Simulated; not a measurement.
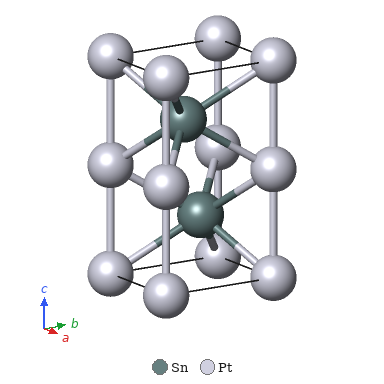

System: SnPt, space group P6_3/mmc (No. 194). The picture shows the conventional cell.

The given structure:
```
Sn Pt
1.0
     4.10140    0.00000    0.00000
    -2.05070    3.55192    0.00000
     0.00000    0.00000    5.44050
Sn Pt
2 2
Direct
  0.33333 0.66667 0.25000
  0.66667 0.33333 0.75000
  0.00000 0.00000 0.00000
  0.00000 0.00000 0.50000
```

Method: volume and cell lengths of one structure relaxed by several density functionals; plane waves with PAW datasets, Γ-centred k mesh. All runs: no spin polarisation.

occupations Gaussian; smearing width 0.1 eV.

The space group named is that of the starting cell.

Describe the result: the volume by functional. The cases: PBE+D3(BJ); LDA; PBE.

LDA gives 19.60 Å³/atom, PBE+D3(BJ) 20.20 Å³/atom and PBE 20.89 Å³/atom.

```csv
functional,volume (Å³/atom)
PBE+D3(BJ),20.20
LDA,19.60
PBE,20.89
```

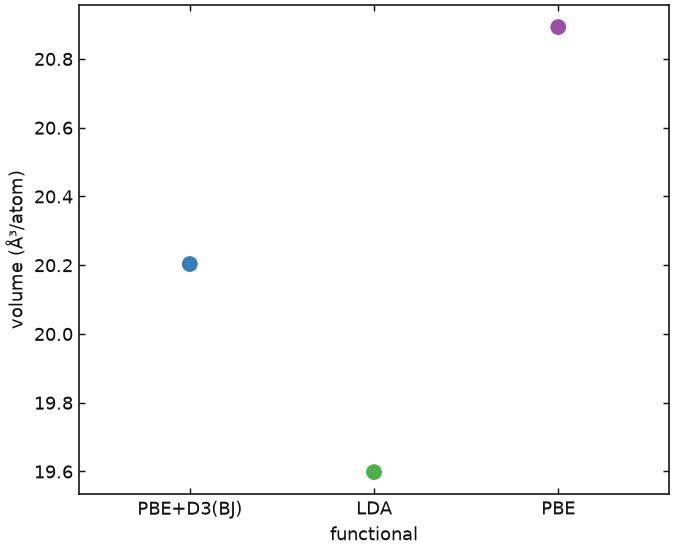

Run times: 3 of the runs behind this (inputs of 4 atoms) needed 21 s to 1.7 min of wall time each, on 1 to 2 threads of Intel Xeon 6975P-C (Granite Rapids), where recorded. Some hosts were shared, and the program was a development build.
